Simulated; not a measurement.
# TiAl₃: a changed input and its effect

System: TiAl₃ (I4/mmm, 4 atoms in the cell).
Method of the first run: DFT PBE, scalar-relativistic, plane waves, PAW, no spin polarisation.

The structure derives from a Materials Project entry. Text and figures count atoms from 1; the logs count them from 0 in places.

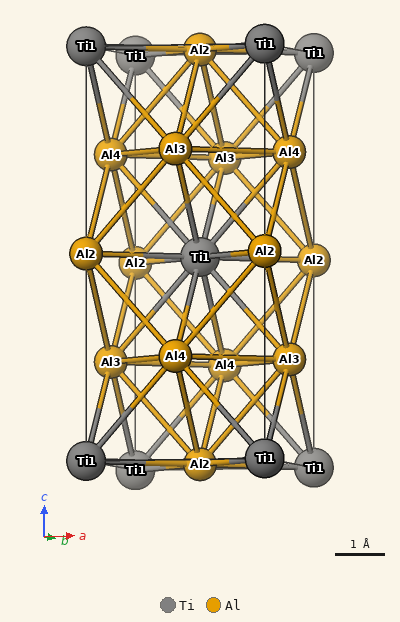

The input geometry (ball-and-stick view of the cell 2 times as large as that of the calculation, set on its symmetry axes, seen at an oblique angle; atoms are numbered from 1 in the order of the input). Near neighbours in the crystal (not all of them lie inside the picture): Ti has 12 Al at 2.72 to 2.89 Å; Al has 8 Al at 2.72 to 2.89 Å and 4 Ti at 2.72 to 2.89 Å.

Input file, the first run:
```yaml
crystal:
  lattice:
    - [-1.9226734291, 1.9226734291, 4.3114047973]
    - [1.9226734291, -1.9226734291, 4.3114047973]
    - [1.9226734291, 1.9226734291, -4.3114047973]
  atoms:
    - { symbol: Ti, position: [0.0, 0.0, 0.0] }
    - { symbol: Al, position: [0.5, 0.5, 0.0] }
    - { symbol: Al, position: [0.75, 0.25, 0.5] }
    - { symbol: Al, position: [0.25, 0.75, 0.5] }
basis:
  ecutwfc: 420
kpoints:
  mp_grid: { grid: [16, 16, 16] }
  band_path:
    path:
      - [[0.0, 0.0, 0.0], [0.0, 0.0, 0.5], [0.25, 0.25, 0.25], [0.0, 0.5, 0.0], [0.0, 0.0, 0.0], [0.5, 0.5, -0.5], [0.29971798, 0.70028202, -0.29971798]]
      - [[-0.29971798, 0.29971798, 0.29971798], [0.0, 0.0, 0.0]]
      - [[0.0, 0.0, 0.5], [-0.09943596, 0.09943596, 0.5]]
      - [[0.5, 0.5, -0.09943596], [0.5, 0.5, -0.5]]
    npoints: 14
hamiltonian:
  xc: pbe
scf:
  occupations: { method: gaussian, width: 0.1 }
  n_extra_bands: 10
output:
  forces: true
  stress: true
  eigenvalues: true
  populations: true
  dos: { projected: true, de: 0.02, nscf_kmesh: { grid: [24, 24, 24] } }
  bader: true
  write_density: true
  write_potential: true
  elf: true
  volumetric_format: npy
```

Launched with:
```bash
dft run input.yaml --threads 1 --pin off --max-ram 2560MiB --backend cpu --events-out ev --progress --plain --runs-dir out
```

Hardware: 1 thread of AMD EPYC (Zen 3), 189 GiB of memory available, shared host.

Output, shortened to warnings, some set-up lines, iterations and results (the first run):
```
Basis set: ecut = 420 eV, 1299 PW (Γ), exchange–correlation on 72×72×72 points (8 copies of the dense FFT grid, shifted against one another)
Symmetry: 16 space group operations
k-points: 349 of 4096
Initial density: superposition of atomic densities (neutral atoms: chi_scale 0, normalization atom), corrected by the library's trained network
[...]
SCF iter   1: F=—  HF=-4113.767438 eV  |F-HF|=—  |Δ(HF+E_count)|=         —  Δρ=3.16e-3  dr2=8.94e-3  ethr=1.77e-3  ⟨swp⟩=6.3  Hψ=41033  notcnv=0  defer=35
SCF iter   2: F=—  HF=-4113.766453 eV  |F-HF|=—  |Δ(HF+E_count)|=   9.85e-4  Δρ=2.03e-3  dr2=4.17e-3  ethr=4.26e-5  ⟨swp⟩=1.0  Hψ=10121  notcnv=0  defer=56
SCF iter   3: F=—  HF=-4113.765916 eV  |F-HF|=—  |Δ(HF+E_count)|=   5.37e-4  Δρ=4.73e-4  dr2=1.96e-4  ethr=1.98e-5  ⟨swp⟩=1.9  Hψ=6939  notcnv=0  defer=56
SCF iter   4: F=—  HF=-4113.765894 eV  |F-HF|=—  |Δ(HF+E_count)|=   2.13e-5  Δρ=9.39e-5  dr2=7.45e-6  ethr=9.34e-7  ⟨swp⟩=1.6  Hψ=6505  notcnv=0  defer=56
SCF iter   5: F=—  HF=-4113.765908 eV  |F-HF|=—  |Δ(HF+E_count)|=   1.39e-5  Δρ=3.58e-5  dr2=1.38e-6  ethr=3.55e-8  ⟨swp⟩=1.0  Hψ=6106  notcnv=0  defer=56
SCF iter   6: F=-4113.765908 eV  HF=-4113.765908 eV  |F-HF|=5.49e-8  |Δ(HF+E_count)|=   1.85e-7  Δρ=6.87e-6  dr2=6.43e-8  ethr=4.76e-10  ⟨swp⟩=9.4  Hψ=42228  notcnv=0
SCF 1 converged in 6 iterations: F = -4113.765908 eV  dr2 = 6.43e-8
NSCF: frozen V_eff on 130 k-points
NSCF: frozen V_eff on 1063 k-points
SCF converged after 6 iterations
Free energy (F): -4113.765908 eV
Harris-Foulkes:  -4113.765908 eV  (|F-HF|=5.49e-8)
Internal energy: -4113.757157 eV  (E = F + TS)
E sigma→0 (E₀):  -4113.761533 eV
Entropy (-TS):   -0.008751 eV (-2.188 meV/atom)
Fermi energy:    9.491855 eV
--- Per-component energies (eV) ---
  E_band       = -154.590078
  E_kinetic    = 343.018032
  E_local      = -1196.805862  (includes V_loc(G=0)·N_el)
  E_nonlocal   = 40.162250
  E_hartree    = 526.207434
  E_xc         = -217.838004
  E_vxc        = -210.365978  (∫ρ·V_xc dr)
  E_paw        = -2450.612821  (= ΣΔE_a)
  E_vpaw       = -183.003358  (= ΣTr[D̂ρ^β])
  E_aug_tail   = 0.000117  (compensation charges beyond the density's cutoff)
  E_ewald      = -1157.888303
  E_smearing   = -0.008751  (= −TS)
  E_closure    = 0.000000  (closes the sum)
  Σ components = -4113.765908   (vs F -4113.765908, Δ=0.00e0)
--- Forces (eV/Å), atoms counted from 1 ---
  atom   1  Ti    -0.00000000     0.00000000     0.00000000
  atom   2  Al     0.00000000     0.00000000     0.00000000
  atom   3  Al     0.00000000    -0.00000000     0.00000000
  atom   4  Al     0.00000000    -0.00000000     0.00000000
  max |Σ_I F_I| component: 6.94e-18 eV/Å
--- Stress (GPa, compression-positive) ---
       -0.007711       0.000000      -0.000000
        0.000000      -0.007711       0.000000
        0.000000       0.000000      -0.023196
  P = ⅓ Tr σ = -0.0129 GPa (-0.129 kbar)
--- Löwdin populations: 4 sites ---
  site symbol       q [e]
     0     Ti     11.5037
     1     Al      3.0927
     2     Al      3.1282
     3     Al      3.1282
  spilling = 0.007013 (of n_electrons = 21.000000)
--- Bader charges: 4 sites ---
  site symbol  charge [e]  shift [e]
     0     Ti      0.8147     0.0004
     1     Al     -0.2550     0.0004
     2     Al     -0.2798     0.0000
     3     Al     -0.2798     0.0000
  estimated error of the sums over rays = 6.2e-4 e
```

For the second run the input was changed thus:
```diff
-  ecutwfc: 420
+  ecutwfc: 500
-  xc: pbe
+  xc: r2scan
```

Predict how the results change.

The total energies belong to different methods, so their difference says nothing on which is more stable or more accurate. The pressure goes from −0.01 to −2.03 GPa. The functional changes from PBE to r2SCAN. The SCF takes 7 iterations against 6. The plane waves at Γ go from 1299 to 1619. On the same kind of shared host the second run took about 1.6 times as long.

Output, shortened to warnings, some set-up lines, iterations and results (the second run):
```
Basis set: ecut = 500 eV, 1619 PW (Γ), exchange–correlation on 160×160×160 points (64 copies of the dense FFT grid, shifted against one another)
Symmetry: 16 space group operations
k-points: 349 of 4096
Initial density: superposition of atomic densities (neutral atoms: chi_scale 0, normalization atom), corrected by the library's trained network
[...]
SCF iter   1: F=—  HF=-4127.304017 eV  |F-HF|=—  |Δ(HF+E_count)|=         —  Δρ=1.25e-2  dr2=1.34e-1  dr2_τ=2.62e-2  ethr=1.77e-3  ⟨swp⟩=6.2  Hψ=41176  notcnv=0  defer=47
SCF iter   2: F=—  HF=-4127.341504 eV  |F-HF|=—  |Δ(HF+E_count)|=   3.75e-2  Δρ=4.93e-3  dr2=1.87e-2  dr2_τ=3.51e-3  ethr=6.38e-4  ⟨swp⟩=3.0  Hψ=16040  notcnv=0  defer=1278
SCF iter   3: F=—  HF=-4127.340517 eV  |F-HF|=—  |Δ(HF+E_count)|=   9.87e-4  Δρ=2.39e-3  dr2=3.39e-3  dr2_τ=7.71e-5  ethr=8.90e-5  ⟨swp⟩=2.1  Hψ=8721  notcnv=0  defer=1278
SCF iter   4: F=—  HF=-4127.340531 eV  |F-HF|=—  |Δ(HF+E_count)|=   1.32e-5  Δρ=2.89e-4  dr2=6.79e-5  dr2_τ=3.78e-6  ethr=1.61e-5  ⟨swp⟩=2.4  Hψ=8934  notcnv=0  defer=1278
SCF iter   5: F=—  HF=-4127.340559 eV  |F-HF|=—  |Δ(HF+E_count)|=   2.79e-5  Δρ=1.09e-4  dr2=9.17e-6  dr2_τ=4.98e-7  ethr=3.23e-7  ⟨swp⟩=2.6  Hψ=8186  notcnv=0  defer=1278
SCF iter   6: F=—  HF=-4127.340557 eV  |F-HF|=—  |Δ(HF+E_count)|=   1.47e-6  Δρ=3.42e-5  dr2=1.12e-6  dr2_τ=2.51e-8  ethr=4.37e-8  ⟨swp⟩=1.0  Hψ=6088  notcnv=0  defer=1278
SCF iter   7: F=-4127.340557 eV  HF=-4127.340557 eV  |F-HF|=2.97e-9  |Δ(HF+E_count)|=   1.50e-7  Δρ=4.19e-6  dr2=1.31e-8  dr2_τ=5.25e-10  ethr=4.76e-10  ⟨swp⟩=10.1  Hψ=45285  …
SCF 1 converged in 7 iterations: F = -4127.340557 eV  dr2 = 1.31e-8
NSCF: frozen V_eff on 130 k-points
NSCF: frozen V_eff on 1063 k-points
SCF converged after 7 iterations
Free energy (F): -4127.340557 eV
Harris-Foulkes:  -4127.340557 eV  (|F-HF|=2.97e-9)
Internal energy: -4127.332251 eV  (E = F + TS)
E sigma→0 (E₀):  -4127.336404 eV
Entropy (-TS):   -0.008306 eV (-2.077 meV/atom)
Fermi energy:    9.497912 eV
--- Per-component energies (eV) ---
  E_band       = -170.416143
  E_kinetic    = 343.709894
  E_local      = -1192.769287  (includes V_loc(G=0)·N_el)
  E_nonlocal   = 37.445991
  E_hartree    = 523.781864
  E_xc         = -204.196721
  E_vxc        = -227.583987  (∫ρ·V_xc dr)
  E_paw        = -2476.981999  (= ΣΔE_a)
  E_vpaw       = -191.492769  (= ΣTr[D̂ρ^β])
  E_aug_tail   = 0.000091  (compensation charges beyond the density's cutoff)
  E_vtau       = 12.713252  (kinetic-family band-sum trace: ∫τ·v_τ [+ j·A + Jᵃ·Aᵃ] dr)
  E_ewald      = -1157.888303
  E_core_change = -0.433781  (= ΣΔE_core)
  E_smearing   = -0.008306  (= −TS)
  E_closure    = 0.000000  (closes the sum)
  Σ components = -4127.340557   (vs F -4127.340557, Δ=0.00e0)
--- Forces (eV/Å), atoms counted from 1 ---
  atom   1  Ti    -0.00000000     0.00000000     0.00000000
  atom   2  Al    -0.00000000     0.00000000     0.00000000
  atom   3  Al    -0.00000000    -0.00000000     0.00000000
  atom   4  Al     0.00000000    -0.00000000     0.00000000
  max |Σ_I F_I| component: 1.56e-17 eV/Å
--- Stress (GPa, compression-positive) ---
       -1.981712       0.000000      -0.000000
        0.000000      -1.981712      -0.000000
        0.000000      -0.000000      -2.141311
  P = ⅓ Tr σ = -2.0349 GPa (-20.349 kbar)
--- Löwdin populations: 4 sites ---
  site symbol       q [e]
     0     Ti     11.4669
     1     Al      3.0999
     2     Al      3.1328
     3     Al      3.1328
  spilling = 0.007983 (of n_electrons = 21.000000)
--- Bader charges: 4 sites ---
  site symbol  charge [e]  shift [e]
     0     Ti      0.9188     0.0001
     1     Al     -0.2926     0.0002
     2     Al     -0.3131     0.0000
     3     Al     -0.3131     0.0000
  estimated error of the sums over rays = 6.7e-4 e
```

The two runs side by side:

```csv
quantity,the first run,the second run
outcome,converged,converged
free energy per atom (eV),−1028.4415,−1031.8351
"energy per atom, smearing taken to zero (eV)",−1028.4404,−1031.8341
gap on the mesh (eV),0.00,0.00
pressure (GPa),−0.01,−2.03
largest force (eV/Å),0.000,0.000
SCF iterations,6,7
irreducible k-points,349,349
plane waves at Γ,1299,1619
wall time (shared host),2.6 min,4.1 min
```
